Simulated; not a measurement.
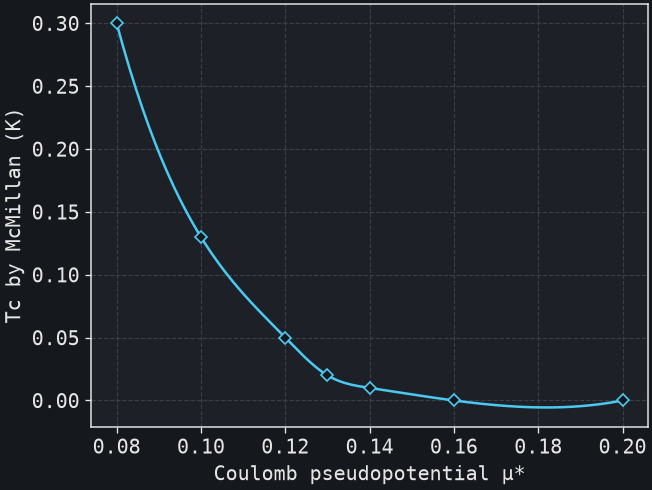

The picture above shows the Tc by McMillan against Coulomb pseudopotential μ*.

Computed with an electronic-structure code: plane-wave density functional theory, PAW datasets, Methfessel-Paxton smearing 0.2 eV: electron-phonon coupling from a displaced supercell and closed forms of the transition temperature against the Coulomb pseudopotential; spin fluctuations left out. Level: PBEsol, no spin polarisation.

For which of these solids was it computed?
A. W, Im-3m (No. 229), 15.7 Å³/atom
B. CdTe, Fm-3m (No. 225), 27.0 Å³/atom
C. MoPt₂, Immm (No. 71), 14.9 Å³/atom

A, W: Tc by McMillan from 0.00 K to 0.30 K. The others give: MoPt₂, Tc by McMillan from 0.65 K to 4.28 K; CdTe, Tc by McMillan from 4.90 K to 6.54 K.

For CdTe, limits of the calculation: no spin-orbit coupling, which matters for these elements; not converged in the fine mesh; small supercell, couplings not converged in it.

For MoPt₂, limits of the calculation: no spin-orbit coupling, which matters for these elements; not converged in the fine mesh; small supercell, couplings not converged in it.

For W, limits of the calculation: no spin-orbit coupling, which matters for these elements; not converged in the fine mesh; small supercell, couplings not converged in it.

Timing: 3 timed runs behind this (PBEsol phonon) took 84 s to 55 min of wall time each, on 8 threads of various Arm Neoverse and Intel Xeon processors. Launch command: `dft run input.yaml --threads 8 --pin off --max-ram 15360MiB --backend cpu --events-out ev --progress --plain --runs-dir out`. The hosts were shared with other jobs. The program was a development build.
